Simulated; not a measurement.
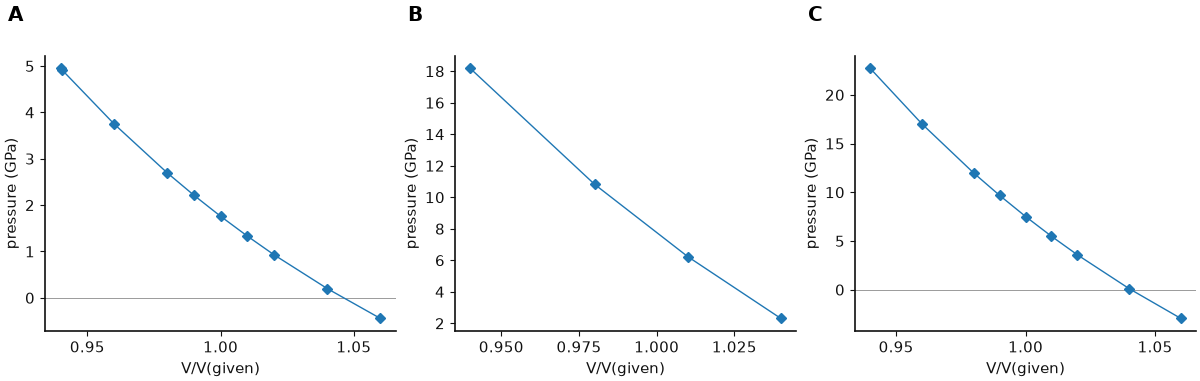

Each panel shows the pressure against V/V(given) for one of these solids: AgI, Fm-3m (No. 225), 27.9 Å³/atom; MoSe₂, R3m (No. 160), 20.2 Å³/atom; Pd, Fm-3m (No. 225), 14.7 Å³/atom.

Computed with an electronic-structure code: periodic Kohn-Sham DFT of a crystal at fixed atoms, scaled to the stated factor times the given cell; pressure positive in compression, energy less spherical unpolarised free atoms. Level: PBE.

> Which panel belongs to which solid?

A is AgI (pressure from −0.446 GPa to 4.948 GPa); B is MoSe₂ (pressure from 2.3 GPa to 18.2 GPa); C is Pd (pressure from −3.0 GPa to 22.7 GPa).

For AgI, limits of the calculation: no spin-orbit coupling on heavy atoms.

For MoSe₂, limits of the calculation: field gradient without spin-orbit coupling on heavy atoms; the volumes run don't bracket the minimum of the energy, so any equilibrium value is extrapolated; shape and atomic fractions are frozen while scaling, which makes layered, chain and framework solids too stiff.

Run times: 23 timed runs behind this took 4.9 to 59 s of wall time each (median 6.2 s), on one thread of Arm Neoverse V2 or Intel Xeon Platinum 8488C (Sapphire Rapids). The hosts were shared, and the program was a development build.
